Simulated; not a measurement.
# Calculations on TiPd

Part 1: A change

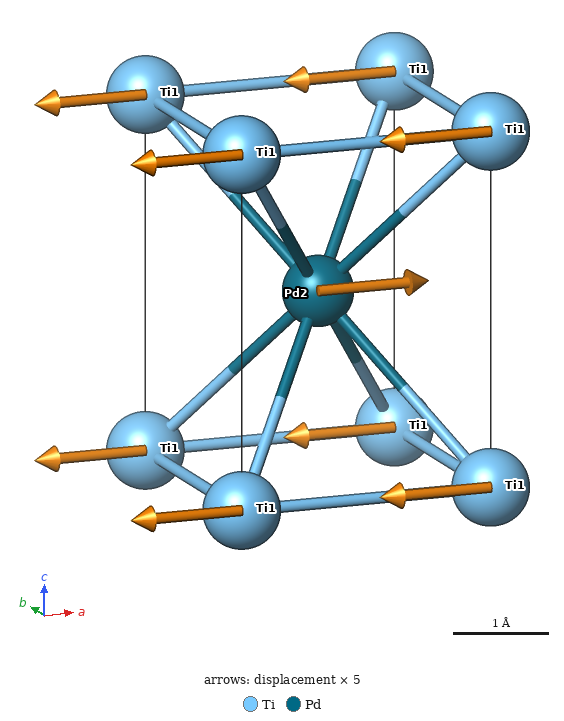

A symmetric starting cell of TiPd. The orange arrows show how the atoms are displaced (without the part that the change of the cell carries along), magnified 5 times. Besides, the cell is strained by +8.6 % along [0 3 −1], +0.9 % along a, −1.4 % along [0 2 3] (volume +8.0 %). The picture is a ball-and-stick view of the cell of the calculation, seen from a free direction.

Level of theory: DFT PBEsol, scalar-relativistic, plane waves, PAW. Set-up: plane-wave cutoff 420 eV; k-point mesh 14 × 12 × 10; occupations gaussian; smearing width 0.1 eV; no spin polarisation.

Question: Describe the displacements and the computed response.

Answer: Atoms are displaced by 0.25 Å relative to the cell: Pd2 0.25 Å along +a, Ti1 0.25 Å along −a. No relaxation follows. The starting cell wasn't computed here and needn't be at equilibrium, so the pressure needn't be due to the change alone. Near-neighbour distances before and after: Pd–Ti 2.774 → 2.535 to 3.191 Å, Ti–Ti 2.815 → 2.839 to 3.005 Å, Pd–Pd 2.815 → 2.839 to 3.005 Å. The space group (tolerance 0.01 Å) goes from P4/mmm (No. 123) to P2 (No. 3). The pressure is −7.2 GPa (not all of it need come from the change, since the unchanged cell can be under pressure at this level too). The principal stresses (compression positive) are −0.7 GPa along [0 1 1], −9.5 GPa along a, −11.5 GPa along [0 2 −1]. The largest forces, 1.1 eV/Å, act on Ti1 and Pd2; on Ti1 it points along +a. The forces point straight back along the displacements (cosine −1.00).

Part 2: A change

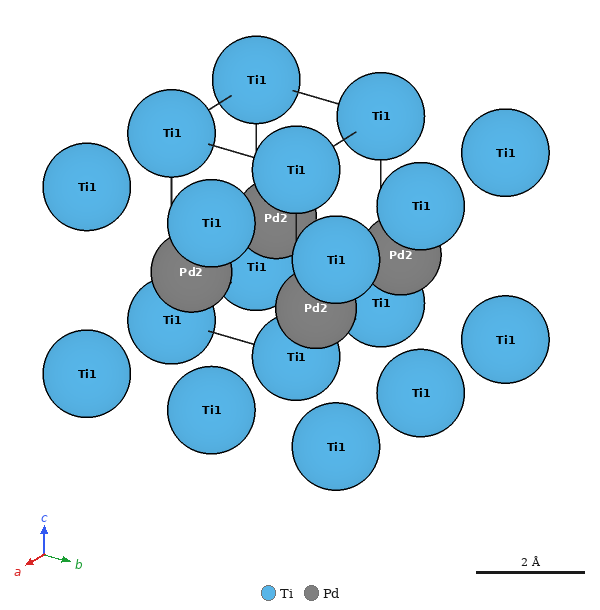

This is a symmetric starting cell of TiPd. A spheres-only model of the cell of the calculation, repeated 2 × 2 × 1 with one cell outlined, seen from a free direction.

Computed with an electronic-structure code, DFT PBEsol, scalar-relativistic, plane waves, PAW. Settings: plane-wave cutoff 420 eV; k-point mesh 12 × 12 × 10; occupations gaussian; smearing width 0.1 eV; no spin polarisation.

The variant: The cell is strained by +5.7 % along b, +4.6 % along c, +3.8 % along a (volume +14.7 %) and atoms are displaced by 0.10 Å relative to the cell: Pd2 0.10 Å along +c, Ti1 0.10 Å along −c. No relaxation follows. The starting cell wasn't computed here and needn't be at equilibrium, so the pressure needn't be due to the change alone.

Input
```yaml
crystal:
  lattice:
    - [2.9203732174, 0.0, 0.0]
    - [0.0, 2.9747252489, 0.0]
    - [0.0, 0.0, 4.044246575]
  atoms:
    - { symbol: Ti, position: [0.0, 0.0, -0.0258681062] }
    - { symbol: Pd, position: [0.5, 0.5, 0.5258681062] }
basis:
  ecutwfc: 420
kpoints:
  mp_grid: { grid: [12, 12, 10] }
hamiltonian:
  xc: pbesol
scf:
  occupations: { method: gaussian, width: 0.1 }
output:
  forces: true
  stress: true
  eigenvalues: true
```

Run as
```bash
dft run input.yaml --threads 1 --pin off --max-ram 1331MiB --backend cpu --events-out ev --progress --plain --runs-dir out
```

> What does the calculation give for the changed structure?

Some distances before and after: Pd–Ti 2.774 → 2.762 to 3.053 Å, Ti–Ti 2.815 → 2.920 to 2.975 Å, Pd–Pd 2.815 → 2.920 to 2.975 Å. The space group (tolerance 0.01 Å) goes from P4/mmm (No. 123) to Pmm2 (No. 25). The pressure is −17.5 GPa (not all of it need come from the change, since the unchanged cell can be under pressure at this level too). The principal stresses (compression positive) are −16.2 GPa along a, −17.2 GPa along b, −19.1 GPa along c. The largest forces, 0.43 eV/Å, act on Ti1 and Pd2; on Pd2 it points along −c. The forces point straight back along the displacements (cosine −1.00).

The changed structure in the same view:

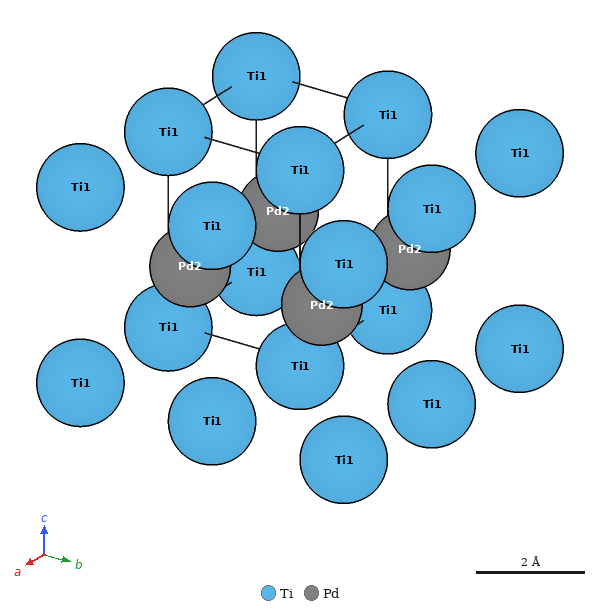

Part 3: Distortion

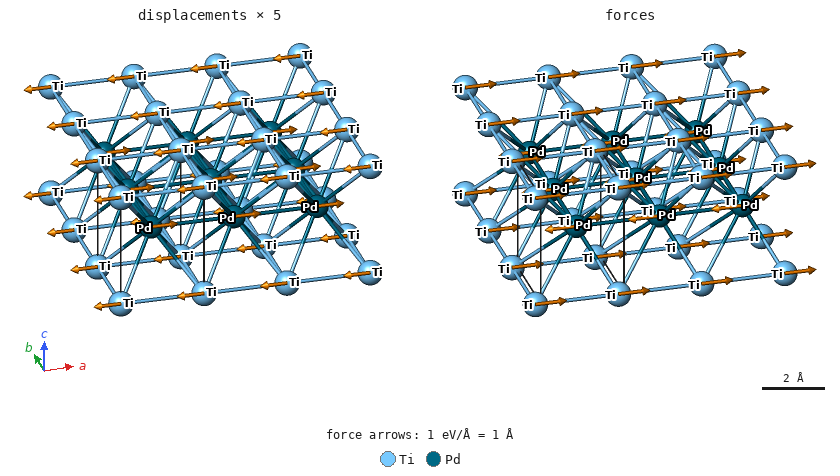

Left: a symmetric starting cell of TiPd, with orange arrows for the displacements applied to it. Right: the displaced structure with the computed forces. Style: ball-and-stick. Shown: the cell of the calculation, repeated 3 × 3 × 1 with one cell outlined, from a free direction.

These are results of an electronic-structure code, DFT PBEsol, scalar-relativistic, plane waves, PAW, not measurements. Settings: plane-wave cutoff 420 eV; k-point mesh 14 × 14 × 10; occupations gaussian; smearing width 0.1 eV; no spin polarisation.

Question: Where do the forces point?

Answer: Atoms are displaced by 0.19 Å: Pd 0.19 Å along +a, Ti 0.19 Å along −a. No relaxation follows. The starting cell wasn't computed here and needn't be at equilibrium, so the pressure needn't be due to the change alone. The pressure is 0.2 GPa (not all of it need come from the change, since the unchanged cell can be under pressure at this level too). The principal stresses (compression positive) are 2.9 GPa along c, 0.6 GPa along b, −2.8 GPa along a. The largest forces, 1.1 eV/Å, act on Ti and Pd; on the Ti atom it points along +a. The forces point straight back along the displacements (cosine −1.00). Among the bonded contacts that change: Pd–Ti 2.774 → 2.604 to 2.982 Å. The space group (tolerance 0.01 Å) goes from P4/mmm (No. 123) to Pmm2 (No. 25).

Part 4: Distortion

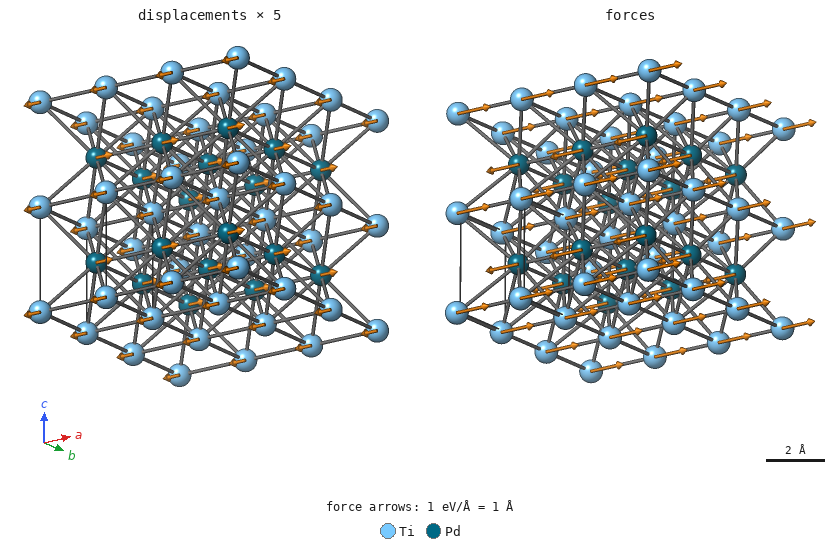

Left: a symmetric starting cell of TiPd, with orange arrows for the displacements applied to it (without the part that the change of the cell carries along). Right: the displaced structure with the computed forces. Besides, the cell is strained by −3.0 % along [0 2 1], −3.2 % along a, −5.4 % along [0 2 −3] (volume −11.2 %). Style: ball-and-stick. Shown: the cell of the calculation, repeated 3 × 3 × 2 with one cell outlined, from a free direction.

Level of theory: DFT PBEsol, scalar-relativistic, plane waves, PAW. Settings: plane-wave cutoff 420 eV; k-point mesh 14 × 14 × 10; occupations gaussian; smearing width 0.1 eV; no spin polarisation.

### Describe the distortion and the response.

Atoms are displaced by 0.15 Å relative to the cell: Pd 0.15 Å along +a, Ti 0.15 Å along −a. No relaxation follows. The starting cell wasn't computed here and needn't be at equilibrium, so the pressure needn't be due to the change alone. Among the bonded contacts that change: Pd–Ti 2.774 → 2.504 to 2.839 Å, Ti–Ti 2.815 → 2.714 to 2.724 Å, Pd–Pd 2.815 → 2.714 to 2.724 Å. The space group (tolerance 0.01 Å) goes from P4/mmm (No. 123) to P2 (No. 3). The pressure is 24.9 GPa (not all of it need come from the change, since the unchanged cell can be under pressure at this level too). The principal stresses (compression positive) are 32.2 GPa along [0 1 −2], 23.5 GPa along [0 3 1], 19.1 GPa along a. The largest forces, 1.4 eV/Å, act on Ti and Pd; on the Ti atom it points along +a. The forces point straight back along the displacements (cosine −1.00).

Cost: 4 timed runs behind this (PBEsol single point; inputs of 2 atoms) took 18 to 37 s of wall time each, on one thread (processor not recorded). The program was a development build.
